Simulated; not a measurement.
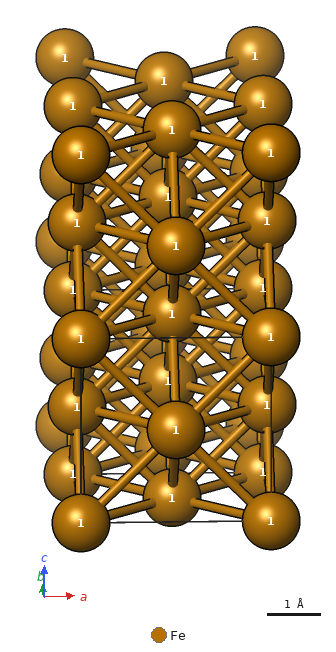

Reference structure: a symmetric starting cell of Fe (made from another compound by putting Fe in place of Ti). Style: ball-and-stick. Shown: the conventional cell (4 times the calculation's cell), repeated 1 × 2 × 2 with one cell outlined, from a free direction. Lengths and directions refer to the drawn axes.

Computed with DFT PBE, scalar-relativistic, plane waves, PAW. Settings: plane-wave cutoff 420 eV; k-point mesh 20 × 20 × 20; occupations gaussian; smearing width 0.1 eV; collinear spin.

The variant: All lengths are scaled by −1.8 % (volume −5.3 %), the atoms keeping their fractional coordinates. No relaxation follows. The starting cell wasn't computed here and needn't be at equilibrium, so the pressure needn't be due to the change alone.

Input
```yaml
crystal:
  lattice:
    - [0.0, 1.784219374, 1.784219374]
    - [1.784219374, 0.0, 1.784219374]
    - [1.784219374, 1.784219374, 0.0]
  atoms:
    - { symbol: Fe, position: [0.0, 0.0, 0.0], spin: 2.88 }
basis:
  ecutwfc: 420
kpoints:
  mp_grid: { grid: [20, 20, 20] }
hamiltonian:
  xc: pbe
scf:
  occupations: { method: gaussian, width: 0.1 }
output:
  forces: true
  stress: true
  eigenvalues: true
  populations: true
magnetization:
  spin_polarized: true
```

Launched with:
```bash
dft run input.yaml --threads 1 --pin off --max-ram 1331MiB --backend cpu --events-out ev --progress --plain --runs-dir out
```

Predict the response.

Answer. Among the bonded contacts that change: Fe–Fe 2.569 → 2.523 Å. The space group stays Fm-3m (No. 225). The pressure is −12.9 GPa (not all of it need come from the change, since the unchanged cell can be under pressure at this level too). All forces vanish by symmetry.

Drawn alike, the variant:

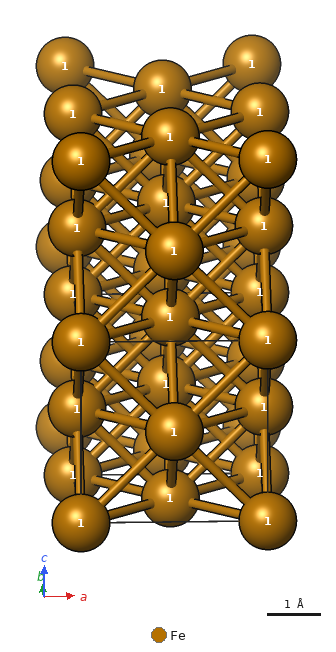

Time and hardware: the PBE single point behind this needed 1.9 min of wall time on one thread (processor not recorded). The program was a development build.
